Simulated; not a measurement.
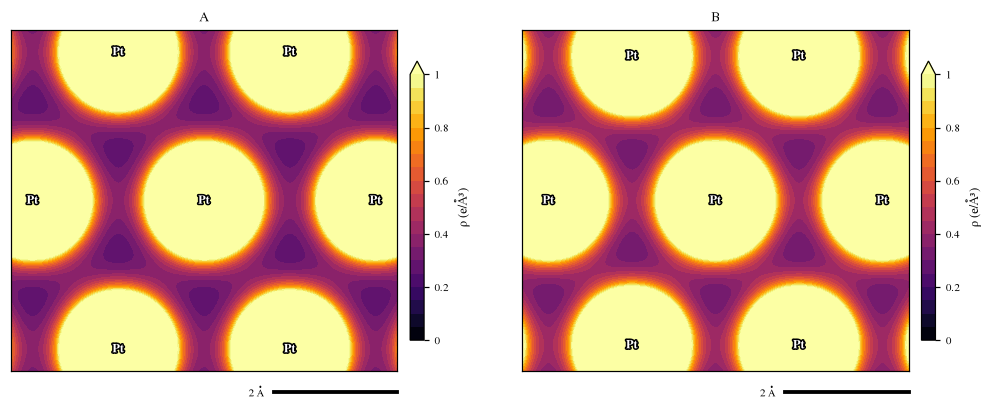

Pt. The valence electron density of two cells that differ in size, on the (111) plane of each (indices in the axes of the calculation cell), at one length scale and on one colour scale: A has 15.1 Å³ an atom and B 13.9.

Space group Fm-3m.

Level of theory: DFT PBE, scalar-relativistic, plane waves, PAW.

The density is the valence pseudo-density of a PAW calculation; it isn't the true density close to the nuclei.

The larger cell:

```
Pt
1.0
     0.00000    1.96104    1.96104
     1.96104    0.00000    1.96104
     1.96104    1.96104    0.00000
Pt
1
Direct
  0.00000 0.00000 0.00000
```

The smaller cell: a = 2.700 Å, b = 2.700 Å, c = 2.700 Å, α = 60.00°, β = 60.00°, γ = 60.00°.

Question: What does the compression do to the bonding and the properties?

Answer: From the larger cell to the smaller, Pt–Pt goes from 2.77 to 2.70 Å, and the density at its midpoint from 0.38 to 0.43 e/Å³; the pressure goes from 10 to 40 GPa.

Timing: of two timed runs behind this, the shorter took 7.3 s of wall time and the longer 7.6 s, on one thread of Arm Neoverse V2. The hosts were shared with other jobs. The program was a development build.
